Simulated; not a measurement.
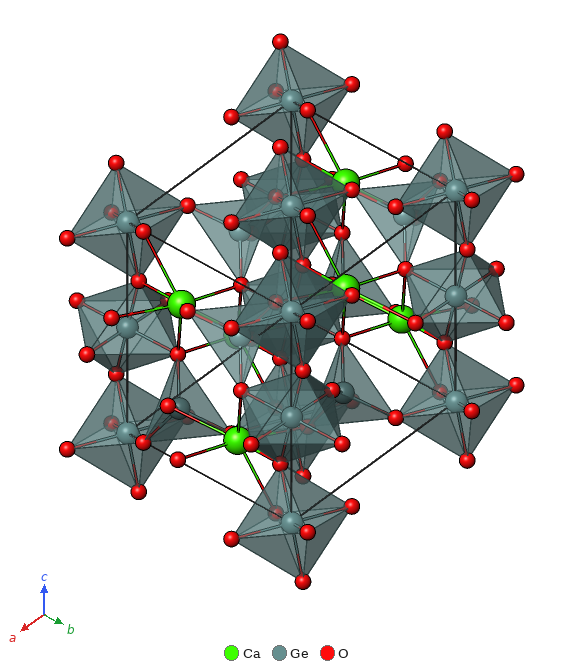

Crystal structure, polyhedral style, seen along [111]. The parallelepiped is the conventional unit cell. Some atoms of the next cells are drawn as well.

Unit-cell dimensions: a = 6.56 Å, b = 8.81 Å, c = 6.90 Å, α = 90.00°, β = 113.19°, γ = 90.00°.

The composition is CaGe$_{2}$O$_{5}$.

Question: To which lattice type does it belong?

Answer: Base-centred monoclinic.

Question: What is the coordination of Ca?

Answer: Seven O at about 2.3 to 2.5 Å.

Question: Describe the bonded network.

Answer: The bonds build a three-dimensional framework.

It goes back to a structure listed in the Materials Project. Earlier steps of the study may have refined or changed the cell and positions. It was run through an electronic-structure code as a DFT input.

The run behind this (16 atoms in its input) took 95 s (wall time) on one thread of Arm Neoverse V2. The host was shared, so the time is rough. The program was a development build.
